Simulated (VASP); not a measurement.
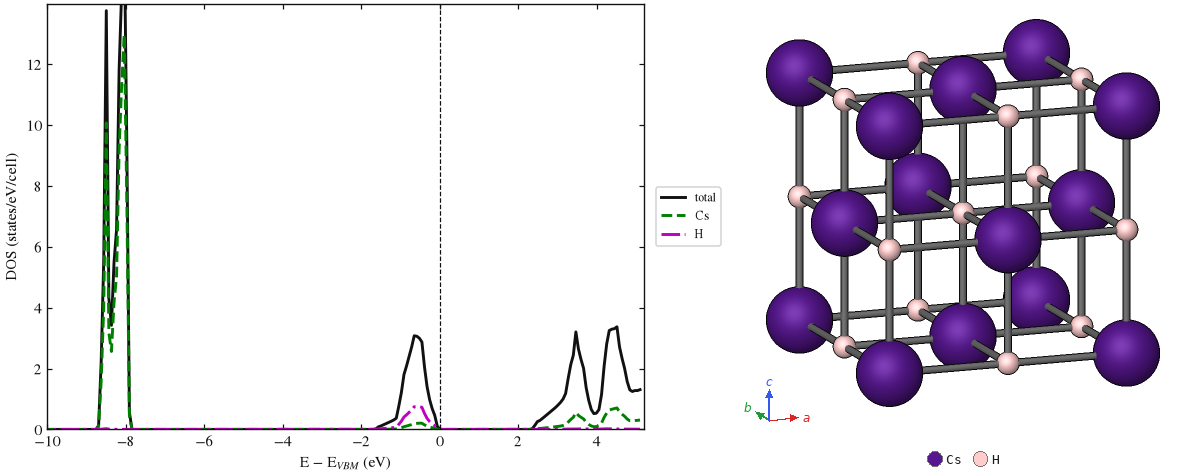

Density of states, beside the structure. Energies are counted from the top of the valence band. The partial curves are projected inside the PAW spheres; the rest of the total lies in parts that aren't drawn and between the spheres.

This input was run:

POSCAR:
```
CsH
1.0
    0.0000000000      3.2165043114      3.2165043114
    3.2165043114      0.0000000000      3.2165043114
    3.2165043114      3.2165043114      0.0000000000
Cs H
1 1
Direct
    0.0000000000      0.0000000000      0.0000000000
    0.5000000000      0.5000000000      0.5000000000
```

INCAR.step1:
```
  PREC = Accurate
  ENCUT = 520
  EDIFF = 1E-6
  ISMEAR = 0
  SIGMA = 0.02
  LREAL = False
  LASPH = True
  NELM = 80
  ALGO = Normal
  ISIF = 2
  LWAVE = False
  LCHARG = True
  GGA = PE
  NBANDS = 12
```

KPOINTS.step1:
```
regular mesh
0
Gamma
  8 8 8
```

INCAR.step2:
```
  PREC = Accurate
  ENCUT = 520
  EDIFF = 1E-6
  ISMEAR = -5
  SIGMA = 0.02
  LREAL = False
  LASPH = True
  NELM = 80
  ALGO = Normal
  ISIF = 2
  LWAVE = False
  LCHARG = False
  GGA = PE
  LORBIT = 11
  NEDOS = 1001
  ICHARG = 11
```

KPOINTS.step2:
```
regular mesh
0
Gamma
  12 12 12
```

System: rocksalt CsH, space group Fm-3m, 2 atoms in the primitive cell.

Method: PBE, VASP PAW PBE potentials, release 64 (Cs_sv, H), no spin polarisation, no spin-orbit coupling, 8×8×8 k mesh in the self-consistent step, 520 eV cutoff, Gaussian smearing of 0.02 eV (VASP 6.6.1).

**Metal or insulator, going by the density of states?**

There is a gap; over the k points computed it is 2.34 eV.

The density of states was taken on a 12×12×12 mesh with the tetrahedron method. Spin-orbit coupling is left out, which matters for Cs. LDA, GGA and most meta-GGA functionals understate gaps. The cell was derived from a database entry in an earlier step, so it needn't be the measured one.

The VASP run behind this (2 atoms in its input) took 52 s on one MPI rank of Intel Xeon Platinum 8488C (Sapphire Rapids). Launch command: `mpirun -np 1 vasp_std > vasp.out`. The host was shared with other jobs.
